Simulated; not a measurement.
**InP: single-point calculation**

System: InP (F-43m, 16 atoms in the cell).
Method: DFT PBE, scalar-relativistic, plane waves, PAW, no spin polarisation.

The structure derives from a Materials Project entry. It belongs to a series of runs on one base structure; here: the perfect crystal in a cell of 16 atoms. Figures and captions count atoms from 1; the log counts them from 0 in places.

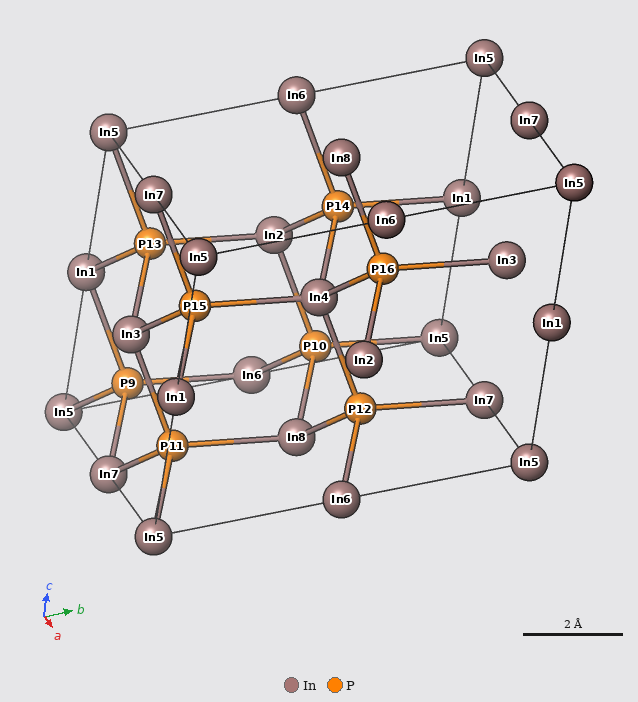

**Figure 1.** The input geometry (ball-and-stick view of the cell of the calculation, seen slightly off an axis; atoms are numbered from 1 in the order of the input). Near neighbours in the crystal (not all of them lie inside the picture): In has 4 P at 2.58 Å; P has 4 In at 2.58 Å.

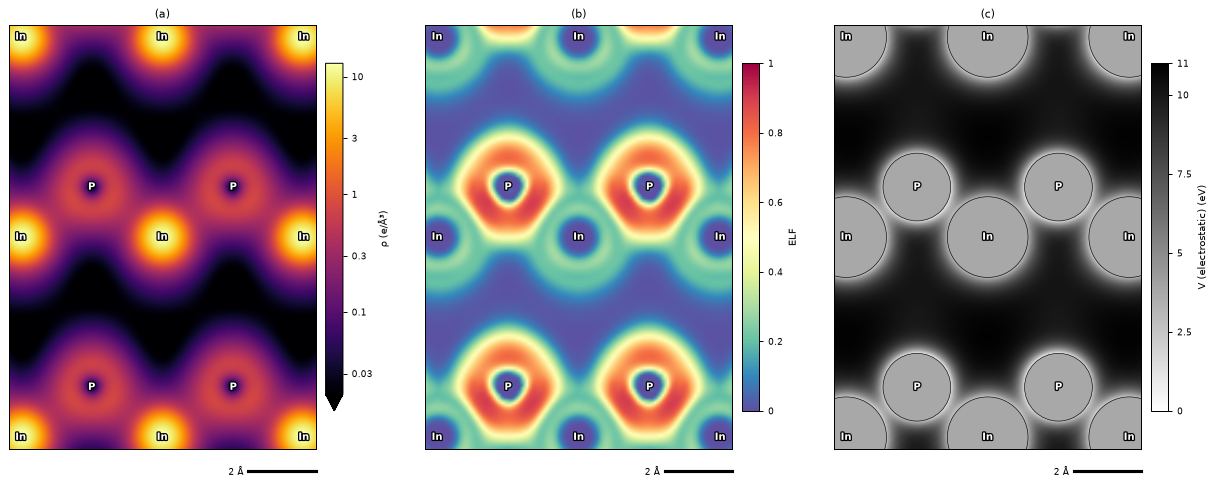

**Figure 2.** (a) valence pseudo-density; (b) electron localisation function; (c) electrostatic potential (local pseudopotential plus Hartree) felt by an electron on the (11̄0) plane of the calculation cell. Grey discs, where drawn, cover atomic cores. Atoms in the plane: In and P. In–P (2.58 Å): ρ at the midpoint is about 0.43 e/Å³; the ELF is about 0.55 at the midpoint. Away from the nuclei the density in this plane falls to 0.01 e/Å³ at its lowest. Outside the cores the potential energy rises away from the atoms and is highest about 2.6 Å from the nearest atoms; outside the discs it spans about 10 eV, and its zero is arbitrary. The plotted fields are those of the smooth pseudo-waves, so they aren't physical inside the PAW spheres.

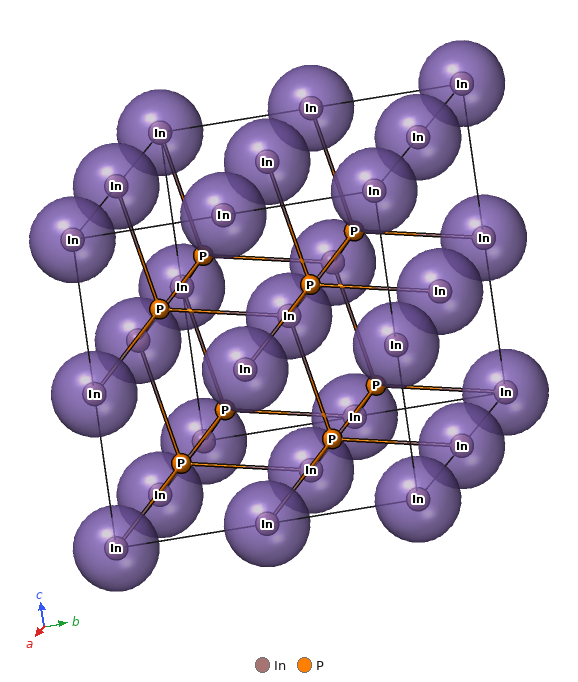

**Figure 3.** Isosurface of the valence electron density at 1 e/Å³ (purple), seen slightly off an axis. Sticks mark near contacts. The outline is the calculation cell. At this value the density breaks into separate islands; it holds about 45 % of the electrons treated as valence (semicore included). It is pinched off along the In–P (2.58 Å) contacts. On the grid the lowest density along these lines, outside the cores, is 0.42 e/Å³ (In–P, 2.58 Å).

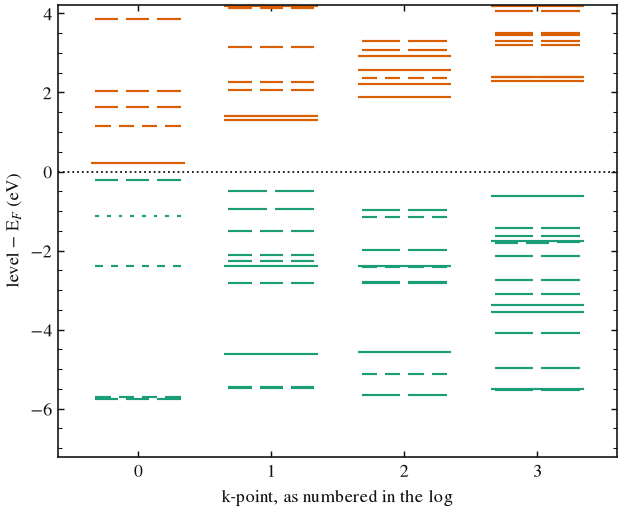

**Figure 4.** Kohn–Sham levels near the Fermi level (dotted) at the few k-points that the log prints; levels within 0.02 eV of each other stand side by side. Among these points the highest filled and lowest empty levels are 0.44 eV apart, which is the gap on the mesh.

The input that produced these results follows, with the program's output.

### The input
```yaml
crystal:
  lattice:
    - [0.0, 5.9597881066, -5.9597881066]
    - [5.9597881066, 5.9597881066, 0.0]
    - [5.9597881066, 0.0, -5.9597881066]
  atoms:
    - { symbol: In, position: [0.0, 0.0, 0.5] }
    - { symbol: In, position: [0.0, 0.5, 0.5] }
    - { symbol: In, position: [0.5, 0.0, 0.5] }
    - { symbol: In, position: [0.5, 0.5, 0.5] }
    - { symbol: In, position: [0.0, 0.0, 1.0] }
    - { symbol: In, position: [0.0, 0.5, 1.0] }
    - { symbol: In, position: [0.5, 0.0, 1.0] }
    - { symbol: In, position: [0.5, 0.5, 1.0] }
    - { symbol: P, position: [0.125, 0.125, 0.125] }
    - { symbol: P, position: [0.125, 0.625, 0.125] }
    - { symbol: P, position: [0.625, 0.125, 0.125] }
    - { symbol: P, position: [0.625, 0.625, 0.125] }
    - { symbol: P, position: [0.125, 0.125, 0.625] }
    - { symbol: P, position: [0.125, 0.625, 0.625] }
    - { symbol: P, position: [0.625, 0.125, 0.625] }
    - { symbol: P, position: [0.625, 0.625, 0.625] }
basis:
  ecutwfc: 420
  xc_grid: 2
kpoints:
  mp_grid: { grid: [3, 3, 3], shift: [0.0, 0.0, 0.0] }
hamiltonian:
  xc: pbe
scf:
  occupations: { method: gaussian, width: 0.02 }
output:
  forces: true
  stress: true
  eigenvalues: true
  write_density: true
  write_potential: true
  elf: true
  volumetric_format: npy
```

Command:
```bash
dft run input.yaml --threads 4 --pin off --max-ram 8192MiB --backend cpu --events-out ev --progress --plain --runs-dir out
```

### What the program printed
```
Engine: dft, x86_64-unknown-linux-gnu
Pseudopotentials: kind: paw
Pseudopotential: In, paw, valence charge 13, recommended cutoff 420 eV (normal), In.paw
Pseudopotential: P, paw, valence charge 5, recommended cutoff 420 eV (normal), P.paw
Functional definition: PBE
  parameter kappa = 0.804
  parameter beta = 0.06672455060314922
  exchange = pbe_x(kappa = kappa, mu = beta*pi^2/3)
  correlation = pbe_c(beta = beta)
Crystal: 16 atoms, lattice volume = 423.372 Å³
Basis set: ecut = 420 eV, 8363 PW (Γ), exchange–correlation on 120×120×120 points (8 copies of the dense FFT grid, shifted against one another)
Bands: 88, of which v1, the nominal top of the filled ones, is band 72 counted from 1 (71 counted from 0)
Symmetry: 192 space group operations
Space group: F-43m (ITA 216), of the structure as read, at distance tolerance 7.5e-5 Å
k-points: 4 of 27 (time reversal used)
Non-local potential: In, projectors of the file, l = 0: 2, l = 1: 2, l = 2: 2, l = 3: 2
Non-local potential: P, projectors of the file, l = 0: 2, l = 1: 2, l = 2: 2
PAW form: soft (Blöchl's): semilocal exchange-correlation on the pseudo side does not see the compensation charge
PAW one-centre angular grid: In, 590 points (default); XC on 64 Gauss nodes
PAW one-centre angular grid: P, 110 points (default); XC on 64 Gauss nodes
Initial density: superposition of atomic densities (neutral atoms: chi_scale 0, normalization atom), corrected by the library's trained network
Initial wavefunctions: pseudopotential atomic-orbital guess
Functional: x = pbe(κ = 0.804, μ = 0.2195149727645171), c = pbe(β = 0.06672455060314922)
SCF iter   1: F=—  HF=-50831.973699 eV  |F-HF|=—  |Δ(HF+E_count)|=         —  Δρ=1.53e-3  dr2=2.25e-2  ethr=1.77e-3  ⟨swp⟩=8.0  Hψ=1597  notcnv=0  defer=8
preconditioner: auto → Resta (q_TF=auto, 2.279 Å⁻¹)  ε∞=3.7  [insulator: Δε(μ)=0.426 eV  Ē_g=13.115 eV  σ=0.020 eV  W_gap=1.00  n_scr=64 (ndim 8)  ℏωp=21.7 eV  f_vac=0.030  D(μ)=0.00/eV (n_scr^D=0)  ε∞_Penn≈3.7]
SCF iter   2: F=—  HF=-50831.965479 eV  |F-HF|=—  |Δ(HF+E_count)|=   8.22e-3  Δρ=7.23e-4  dr2=4.80e-3  ethr=1.56e-5  ⟨swp⟩=2.2  Hψ=719  notcnv=0  defer=40
SCF iter   3: F=—  HF=-50831.965740 eV  |F-HF|=—  |Δ(HF+E_count)|=   2.61e-4  Δρ=2.21e-4  dr2=3.55e-4  ethr=3.33e-6  ⟨swp⟩=2.0  Hψ=440  notcnv=0  defer=40
SCF iter   4: F=—  HF=-50831.966139 eV  |F-HF|=—  |Δ(HF+E_count)|=   3.99e-4  Δρ=7.61e-5  dr2=4.97e-5  ethr=2.47e-7  ⟨swp⟩=2.0  Hψ=435  notcnv=0  defer=40
SCF iter   5: F=—  HF=-50831.966412 eV  |F-HF|=—  |Δ(HF+E_count)|=   2.72e-4  Δρ=1.61e-5  dr2=9.43e-7  ethr=3.45e-8  ⟨swp⟩=2.0  Hψ=569  notcnv=0  defer=40
SCF iter   6: F=-50831.966414 eV  HF=-50831.966414 eV  |F-HF|=8.11e-8  |Δ(HF+E_count)|=   2.70e-6  Δρ=3.08e-6  dr2=3.85e-8  ethr=6.94e-11  ⟨swp⟩=17.0  Hψ=2880  notcnv=0
SCF 1 converged in 6 iterations: F = -50831.966414 eV  dr2 = 3.85e-8
  greatest PAW one-centre occupation: 0.981 electrons in one spin orbital (limit 2), on the In atom at site 7 (counted from 0), in its partial waves of l = 2
SCF converged after 6 iterations
Free energy (F): -50831.966414 eV
Harris-Foulkes:  -50831.966414 eV  (|F-HF|=8.11e-8)
Internal energy: -50831.966414 eV  (E = F + TS)
E sigma→0 (E₀):  -50831.966414 eV
Fermi energy:    6.603074 eV
--- Per-component energies (eV) ---
  E_band       = -489.433715
  E_kinetic    = 2498.020933
  E_local      = -11427.597523  (includes V_loc(G=0)·N_el)
  E_nonlocal   = 3210.369819
  E_hartree    = 4500.402923
  E_xc         = -2207.976154
  E_vxc        = -1272.486775  (∫ρ·V_xc dr)
  E_paw        = -37801.393835  (= ΣΔE_a)
  E_vpaw       = -2498.550695  (= ΣTr[D̂ρ^β])
  E_aug_tail   = 0.000226  (compensation charges beyond the density's cutoff)
  E_ewald      = -9603.792804
  E_smearing   = -0.000000  (= −TS)
  E_closure    = 0.000000  (closes the sum)
  Σ components = -50831.966414   (vs F -50831.966414, Δ=0.00e0)
--- Forces (eV/Å), atoms counted from 1 ---
  atom   1  In     0.00000000    -0.00000000     0.00000000
  atom   2  In     0.00000000    -0.00000000    -0.00000000
  atom   3  In     0.00000000     0.00000000     0.00000000
  atom   4  In     0.00000000    -0.00000000     0.00000000
  atom   5  In     0.00000000    -0.00000000     0.00000000
  atom   6  In     0.00000000     0.00000000    -0.00000000
  atom   7  In     0.00000000    -0.00000000    -0.00000000
  atom   8  In     0.00000000     0.00000000    -0.00000000
  atom   9  P     -0.00000000     0.00000000    -0.00000000
  atom  10  P     -0.00000000     0.00000000    -0.00000000
  atom  11  P     -0.00000000     0.00000000    -0.00000000
  atom  12  P     -0.00000000     0.00000000    -0.00000000
  atom  13  P     -0.00000000     0.00000000    -0.00000000
  atom  14  P     -0.00000000    -0.00000000     0.00000000
  atom  15  P     -0.00000000     0.00000000    -0.00000000
  atom  16  P     -0.00000000    -0.00000000    -0.00000000
  max |Σ_I F_I| component: 5.79e-16 eV/Å
--- Stress (GPa, compression-positive) ---
       -0.028482      -0.000000      -0.000000
        0.000000      -0.028482      -0.000000
       -0.000000      -0.000000      -0.028482
  P = ⅓ Tr σ = -0.0285 GPa (-0.285 kbar)
--- Band table (eV) ---
  k-point 0: bands = ["-7.8757", "-7.8757", "-7.8757", "-7.8172", "-7.8172", "-7.8172", "-7.8172", "-7.7206", "-7.7206", "-7.7206", "-7.6877", "-7.6877", "-7.6877", "-7.6877", "-7.6877", "-7.6877", "-7.6877", "-7.6877", "-7.6336", "-7.6336", "-7.6336", "-7.6329", "-7.6329", "-7.6329", "-7.6329", "-7.6329", "-7.6329", "-7.5923", "-7.5923", "-7.5809", "-7.5809", "-7.5809", "-7.5809", "-7.5809", "-7.5809", "-7.5809", "-7.5809", "-7.5629", "-7.5629", "-7.5629", "-4.8030", "-3.2382", "-3.2382", "-3.2382", "-3.2382", "-2.6399", "-2.6399", "-2.6399", "0.8418", "0.8418", "0.8418", "0.9076", "0.9076", "0.9076", "0.9076", "4.2255", "4.2255", "4.2255", "4.2255", "4.2255", "4.2255", "5.4818", "5.4818", "5.4818", "5.4818", "5.4818", "5.4818", "5.4818", "5.4818", "6.3831", "6.3831", "6.3831", "6.8221", "7.7614", "7.7614", "7.7614", "7.7614", "8.2271", "8.2271", "8.2271", "8.6458", "8.6458", "8.6458", "10.4649", "10.4649", "10.4649", "11.1775", "11.1775"]
  k-point 1: bands = ["-7.8558", "-7.8558", "-7.8558", "-7.8247", "-7.8247", "-7.8247", "-7.7942", "-7.7460", "-7.7101", "-7.7101", "-7.6934", "-7.6934", "-7.6807", "-7.6807", "-7.6807", "-7.6726", "-7.6726", "-7.6726", "-7.6525", "-7.6525", "-7.6525", "-7.6447", "-7.6447", "-7.6447", "-7.6204", "-7.6204", "-7.6204", "-7.5952", "-7.5952", "-7.5952", "-7.5918", "-7.5918", "-7.5864", "-7.5864", "-7.5781", "-7.5781", "-7.5781", "-7.5696", "-7.5696", "-7.5696", "-4.5144", "-3.7752", "-3.1266", "-3.1266", "-3.1266", "-2.8370", "-2.8370", "-2.8370", "1.1316", "1.1316", "1.1316", "1.1593", "1.1593", "1.1593", "1.9819", "3.7939", "3.7939", "3.7939", "4.2212", "4.3485", "4.3485", "4.3485", "4.4824", "4.4824", "4.4824", "5.0950", "5.0950", "5.0950", "5.6642", "5.6642", "6.1031", "6.1031", "7.9094", "8.0046", "8.6590", "8.6590", "8.6590", "8.8644", "8.8644", "8.8644", "9.7654", "9.7654", "9.7654", "10.7403", "10.7403", "10.7403", "10.7975", "10.8781"]
  k-point 2: bands = ["-7.8549", "-7.8549", "-7.8415", "-7.8143", "-7.8143", "-7.8143", "-7.8143", "-7.7649", "-7.6993", "-7.6993", "-7.6834", "-7.6834", "-7.6834", "-7.6834", "-7.6790", "-7.6790", "-7.6790", "-7.6790", "-7.6599", "-7.6599", "-7.6555", "-7.6555", "-7.6389", "-7.6389", "-7.6220", "-7.6154", "-7.6154", "-7.6010", "-7.5896", "-7.5896", "-7.5896", "-7.5896", "-7.5858", "-7.5858", "-7.5858", "-7.5858", "-7.5849", "-7.5738", "-7.5738", "-7.5703", "-4.4189", "-3.4222", "-3.3190", "-3.3190", "-3.3190", "-3.3190", "-2.5930", "-2.5930", "0.9428", "0.9428", "1.4809", "1.4809", "1.4809", "1.4809", "2.0318", "3.7708", "3.7708", "3.8065", "3.8065", "4.1866", "4.1866", "4.1866", "4.1866", "4.2131", "4.6214", "4.6214", "5.4444", "5.4444", "5.4444", "5.4444", "5.6337", "5.6337", "8.4928", "8.8183", "8.9565", "8.9565", "8.9565", "8.9565", "9.1813", "9.5352", "9.6777", "9.6777", "9.8993", "9.8993", "11.0072", "11.0072", "11.0072", "11.0072"]
  k-point 3: bands = ["-7.8388", "-7.8379", "-7.8379", "-7.8297", "-7.8297", "-7.8031", "-7.8031", "-7.7791", "-7.6978", "-7.6929", "-7.6843", "-7.6843", "-7.6800", "-7.6800", "-7.6752", "-7.6752", "-7.6747", "-7.6747", "-7.6691", "-7.6592", "-7.6592", "-7.6540", "-7.6501", "-7.6501", "-7.6079", "-7.6079", "-7.6047", "-7.6047", "-7.6034", "-7.6033", "-7.6033", "-7.5964", "-7.5858", "-7.5820", "-7.5808", "-7.5808", "-7.5786", "-7.5786", "-7.5769", "-7.5769", "-4.0690", "-3.8210", "-3.8210", "-3.2007", "-3.2007", "-2.7770", "-2.7763", "-2.7763", "1.0717", "1.0717", "1.1048", "1.6394", "1.6394", "2.5279", "2.5279", "3.0414", "3.2311", "3.4940", "3.4940", "3.8669", "3.8669", "4.4593", "4.4593", "4.7940", "4.7940", "4.8110", "4.8348", "4.9811", "4.9811", "5.1706", "5.1706", "5.9730", "8.8815", "8.9828", "9.0056", "9.0056", "9.8029", "9.8029", "9.8945", "9.8945", "10.0511", "10.0511", "10.1143", "10.1143", "10.6538", "10.6538", "10.7847", "11.1548"]
```

### Results in brief

```json
{"quantity": "outcome", "value": "converged"}
{"quantity": "space group (tolerance 0.01 Å)", "value": "F-43m (216)"}
{"quantity": "electrons treated", "value": "144"}
{"quantity": "free energy", "value": "−50831.9664 eV"}
{"quantity": "Fermi energy", "value": "6.603 eV"}
{"quantity": "gap on the k-point mesh", "value": "0.44 eV"}
{"quantity": "pressure", "value": "−0.03 GPa"}
{"quantity": "largest force (length of the vector)", "value": "under 0.001 eV/Å"}
{"quantity": "hardware", "value": "4 threads of Intel Xeon @ 2.10GHz (Emerald Rapids), 189 GiB of memory available, shared host"}
{"quantity": "wall time", "value": "24 s (CPU time 24 s)"}
{"quantity": "peak memory", "value": "0.96 GiB"}
```
